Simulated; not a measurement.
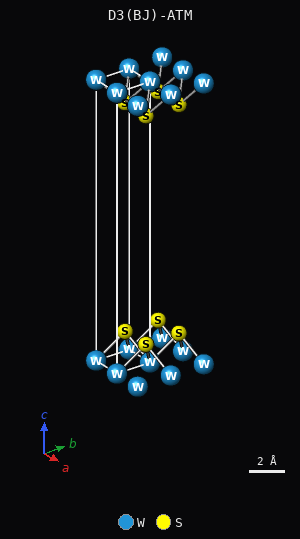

Solid WS$_{2}$ (set up in P-6m2), relaxed (cell and atoms) with several dispersion corrections. The picture shows the result with D3(BJ)-ATM. Style: ball-and-stick. Shown: the cell of the calculation, repeated 2 × 2 × 1 with one cell outlined, slightly off an axis.

Computed with an electronic-structure code: PBE, built-in PAW. (plane-wave cutoff 420 eV; k-point mesh 10 × 10 × 2; occupations fermi-dirac; smearing width 0.05 eV; no spin polarisation; cell and atoms relaxed; force threshold 0.01 eV/Å)

```json
{"dispersion correction": "D3(BJ)-ATM", "volume (Å³/atom)": "48.866", "a (Å)": "3.161", "c (Å)": "16.945"}
{"dispersion correction": "D4", "volume (Å³/atom)": "48.777", "a (Å)": "3.158", "c (Å)": "16.945"}
{"dispersion correction": "D3(BJ)", "volume (Å³/atom)": "48.822", "a (Å)": "3.160", "c (Å)": "16.940"}
{"dispersion correction": "none", "volume (Å³/atom)": "?", "a (Å)": "?", "c (Å)": "?"}
```

> Fill in the missing row.

With none the volume is the largest of the series, above D3(BJ)-ATM (48.866). The calculation gives 49.749 Å³/atom (a = 3.189 Å, c = 16.951 Å). In order of volume: D4 < D3(BJ) < D3(BJ)-ATM < none; the spread is 2.0 %.

Whether another phase lies lower wasn't checked.

Limits of the set-up: without a dispersion correction the spacing of layers or molecules that only dispersion holds together is unreliable.

Cost: 4 timed runs behind this (inputs of 3 atoms) took 12 to 13 s of wall time each, on 2 threads of Arm Neoverse V2. Among them: PBE cell relaxation, 12 s; PBE+D4 cell relaxation, 13 s; PBE+D3(BJ) cell relaxation, 13 s. The times give a sense of scale, and aren't a controlled comparison. The hosts were shared with other jobs. The program was a development build.
